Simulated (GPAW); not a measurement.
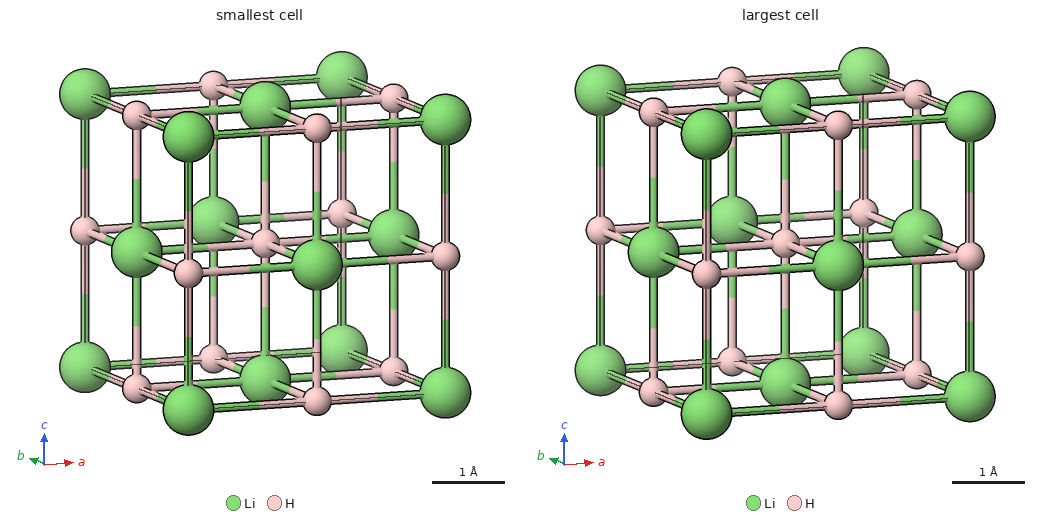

LiH, rock salt (NaCl type), space group Fm-3m (No. 225), relaxed (cell and atoms, zero pressure) with five choices of dispersion term on top of PBEsol; the smallest and the largest of the relaxed conventional cells are drawn to one scale (sticks follow a distance rule). The start was a structure as deposited in the Crystallography Open Database.

Alike in all runs: GPAW 26.7.0; functional PBEsol; potentials PAW data sets generated in the run's folder for this functional; cutoff 800 eV; k mesh 11 × 11 × 11 on the run's cell of 2 atoms; occupations fermi-dirac, width 0.05 eV; no spin polarisation; no spin-orbit coupling.

| level | volume (Å³/atom) | a (Å) | gap (eV) |
| --- | --- | --- | --- |
| D3 | ? | ? | ? |
| D4 | 7.73 | 3.955 | 2.92 |
| D3(BJ)-ATM | 7.43 | 3.903 | 2.89 |
| none | 7.90 | 3.982 | 2.93 |
| D3(BJ) | 7.34 | 3.886 | 2.88 |

> What does D3 give?

Volume 7.50 Å³/atom; a 3.915 Å; gap 2.90 eV. That is between D3(BJ)-ATM and D4 in volume.

> Order the levels by the relaxed volume, smallest first.

D3(BJ) (7.34 Å³/atom), D3(BJ)-ATM (7.43 Å³/atom), D3 (7.50 Å³/atom), D4 (7.73 Å³/atom), none (7.90 Å³/atom). Rows within a few tenths of a per cent can't be told apart.

Gaps are the least found among the computed k-points; where the band edges lie elsewhere, the true gap is smaller, at times by an eV.

Caveat: the data sets keep Ga 3d, Li 1s and Be 1s frozen, and some such compounds lay over 1.5 % in volume off other programs; the grids may change between steps; the relaxed volumes lie -13 to -7 % from the starting cell; semilocal functionals give gaps below the measured ones.

Time and hardware: 5 timed runs behind this (inputs of 2 atoms) took 16 to 41 s of wall time each (median 23 s), on one thread of Intel Xeon Platinum 8488C (Sapphire Rapids). Among them: PBEsol cell relaxation, 16 s; PBEsol+D3 cell relaxation, 21 s; PBEsol+D3(BJ) cell relaxation, 23 s; PBEsol+D4 cell relaxation, 41 s. This isn't a like-for-like benchmark. The hosts were shared with other jobs.
